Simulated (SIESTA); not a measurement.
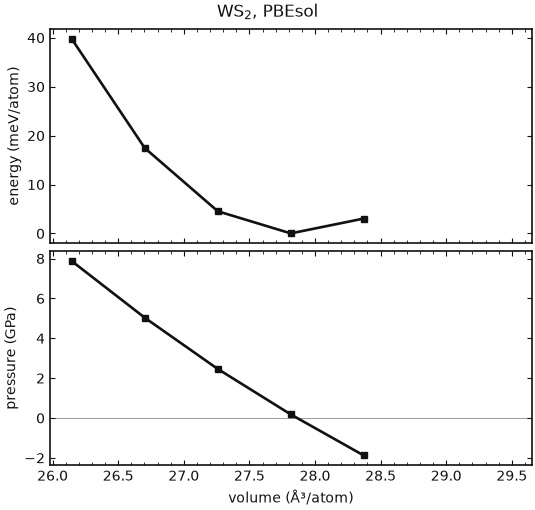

The figure shows the energy and pressure against volume for WS₂, space group P3m1 (No. 156).

The given structure:
```yaml
crystal:
  lattice:
    - [3.18295, 0.00000, 0.00000]
    - [-1.59148, 2.75652, 0.00000]
    - [0.00000, 0.00000, 28.53222]
  atoms:
    - { symbol: W, position: [0.66667, 0.33333, 0.43436] }
    - { symbol: W, position: [0.66667, 0.33333, 0.88553] }
    - { symbol: W, position: [0.00000, 0.00000, 0.65929] }
    - { symbol: S, position: [0.66667, 0.33333, 0.60463] }
    - { symbol: S, position: [0.00000, 0.00000, 0.37971] }
    - { symbol: S, position: [0.00000, 0.00000, 0.83085] }
    - { symbol: S, position: [0.66667, 0.33333, 0.71395] }
    - { symbol: S, position: [0.00000, 0.00000, 0.48903] }
    - { symbol: S, position: [0.00000, 0.00000, 0.94019] }
```

Calculation (SIESTA 5.4.2): DFT in numerical atomic orbitals with pseudopotentials, no spin polarisation; energies at scaled volumes of the given cell, shape and fractions fixed, counted from the fit's minimum, third-order Birch-Murnaghan fit. Level: PBEsol.

```tsv
setting	value
k mesh	8×8×1
occupations	Fermi–Dirac
smearing width	0.05 eV
potentials	PseudoDojo 0.4 standard, converted to PSML, two zetas on semicore shells
program settings	basis DZP, mesh cutoff 800 Ry
```

The points at volume 28.93 Å³/atom and 29.48 Å³/atom are left out of the plot. What values does the calculation give there?

```csv
volume (Å³/atom),energy (meV/atom),pressure (GPa)
28.93,12.91,-3.74
29.48,28.83,-5.40
```

Note: mulliken charges mean little with such far-reaching orbitals; short basis over semicore shells; the atomic fractions, and in a volume scan the shape, are frozen while scaling, which makes layered, chain and framework solids too stiff.

A run of the PBEsol equation of state behind this (9 atoms in its input) took 49 min (wall time) on one thread of Intel Xeon at 2.5 GHz (Skylake/Cascade Lake). The host was shared with other jobs.
